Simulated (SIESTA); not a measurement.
## Energy of MgO along an even scaling of the cell

System: MgO (Fm-3m, 2 atoms in the cell).
Method: Kohn-Sham DFT of a periodic cell, LDA, PseudoDojo 0.4 standard, converted to PSML, no spin polarisation (SIESTA 5.4.2).

The 7 runs differ only in the geometry, by an even scaling of the cell at fixed fractional positions. The structure derives from a Materials Project entry.

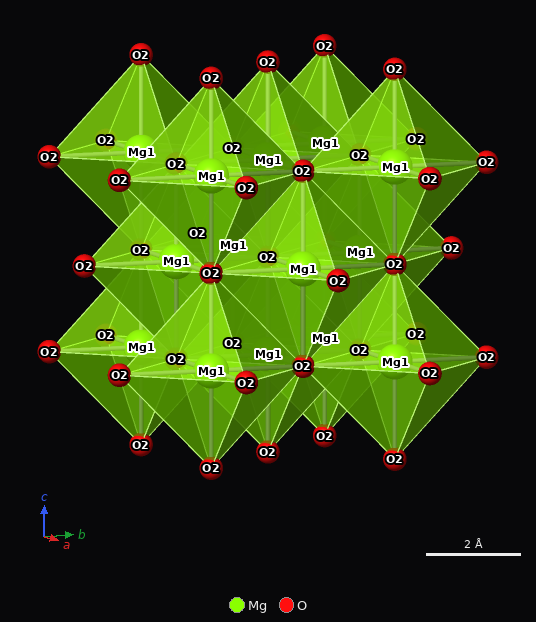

Figure 1. The structure of run 4 (polyhedral view of the cell 4 times as large as that of the calculation, set on its symmetry axes, seen slightly off an axis; polyhedra are completed across the faces of the cell; atoms are numbered from 1 in the order of the input).

## Input of run 4
```
SystemName                      MgO
SystemLabel                     MgO
NumberOfSpecies                 2
NumberOfAtoms                   2
%block ChemicalSpeciesLabel
  1  12 Mg
  2   8 O
%endblock ChemicalSpeciesLabel

LatticeConstant                 1.0 Ang
%block LatticeVectors
     0.0000000000     2.0970013927     2.0970013927
     2.0970013927     0.0000000000     2.0970013927
     2.0970013927     2.0970013927     0.0000000000
%endblock LatticeVectors
AtomicCoordinatesFormat         Fractional
%block AtomicCoordinatesAndAtomicSpecies
     0.0000000000     0.0000000000     0.0000000000  1  Mg
     0.5000000000     0.5000000000     0.5000000000  2  O
%endblock AtomicCoordinatesAndAtomicSpecies

%block kgrid.MonkhorstPack
   11   0   0  0.0
    0  11   0  0.0
    0   0  11  0.0
%endblock kgrid.MonkhorstPack
XC.Functional                   LDA
XC.Authors                      PW92
PAO.BasisSize                   DZP
PAO.EnergyShift                 0.003 Ry
Mesh.Cutoff                     800 Ry
OccupationFunction              FD
ElectronicTemperature           0.05 eV
MaxSCFIterations                120
SCF.MustConverge                false
SCF.Mixer.Method                Pulay
SCF.Mixer.Weight                0.25
SCF.Mixer.History               8
SCF.DM.Tolerance                5.0e-05
SCF.H.Tolerance                 1.0e-03 eV
WriteForces                     true
Charge.Mulliken                 end
%block PAO.Basis
  Mg 4
  n=2 0 2
    2.614 0.000
  n=3 0 2
    8.196 0.000
  n=2 1 2
    2.949 0.000
  n=3 1 1
    8.196
%endblock PAO.Basis
```

Command:
```bash
siesta MgO.fdf > MgO.out 2>&1
```

Run 2 differs from it as follows:
```diff
-     0.0000000000     2.0970013927     2.0970013927
-     2.0970013927     0.0000000000     2.0970013927
-     2.0970013927     2.0970013927     0.0000000000
+     0.0000000000     2.0686600618     2.0686600618
+     2.0686600618     0.0000000000     2.0686600618
+     2.0686600618     2.0686600618     0.0000000000
```

## Results, with one run withheld

```csv
run,volume per atom (Å³),"free energy per atom, from the lowest run given (meV)",pressure (GPa),gap on the mesh (eV)
1,8.668,18.05,11.38,5.36
2,8.853,?,?,?
3,9.037,1.67,3.23,4.92
4,9.221,0.00,−0.30,4.71
5,9.406,2.09,−3.32,4.52
6,9.590,7.61,−6.16,4.33
7,9.775,16.13,−8.62,4.15
```

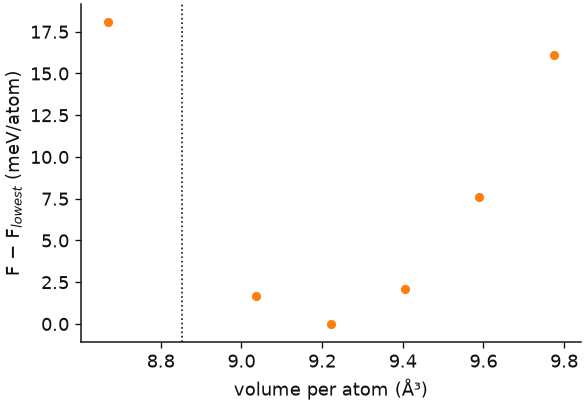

Figure 2. Free energy per atom of the runs given; the dotted line marks run 2.

Estimate the energy of run 2 from the others.

A cubic polynomial in V^(−2/3) (the Birch–Murnaghan form), fitted to the 6 runs given, misses them by at most 0.02 meV per atom. With x = V^(−2/3) − 0.22660 Å⁻², it reads F = 0.21272 − 425.91 x + 2.0471e+05 x² + 1.6471e+05 x³ (meV per atom). At run 2 it gives 7.50 meV per atom, and the run itself gives 7.49. The slope of the fit gives a pressure −dF/dV of 7.03 GPa there, and the run prints 7.00 GPa. The fit has its minimum at 9.207 Å³ per atom, where V d²F/dV² gives 164 GPa: the bulk modulus at this level, since symmetry fixes the shape and the positions. The gap on the mesh goes, without turning, from 5.36 eV in run 1 to 4.15 eV in run 7; run 2 has 5.13 eV. These are gaps of this functional on this mesh, which can miss the band edges; they aren't the measured gap.

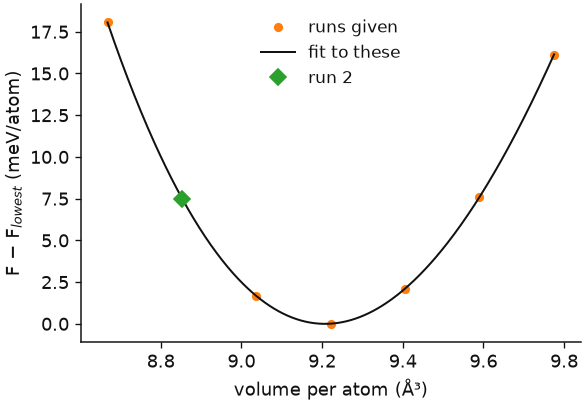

Figure 3. The fit and the withheld run.

## Some lines of the output (run 2)
```
[...]
outcell: Cell volume (Ang**3)        :     17.7051
stepf: Fermi-Dirac step function
siesta: Etot    =     -2063.042783
siesta: FreeEng =     -2063.042783
        iscf     Eharris(eV)        E_KS(eV)     FreeEng(eV)     dDmax    Ef(eV) dHmax(eV)
siesta: E_KS(eV) =            -2065.2131
siesta: E_KS - E_eggbox =     -2065.2131
siesta: Etot    =     -2065.213101
siesta: FreeEng =     -2065.213101
siesta:         Fermi =      -4.613460
siesta: Cell volume =         17.705059 Ang**3
    Orbital volume contribution        =           1.310751 eV
```

Notes: Points of doubt noted for this run: mulliken charges of long orbitals. With a small basis of atomic orbitals these values can differ much from converged plane-wave results.

Timing: 7 timed runs behind this (LDA single point; inputs of 2 atoms) took 26 to 31 s of wall time each (median 29 s), on one thread of Arm Neoverse V2. Launch command of the longest: `siesta < MgO.fdf > MgO.out 2>&1`. The hosts were shared, so the times are rough.
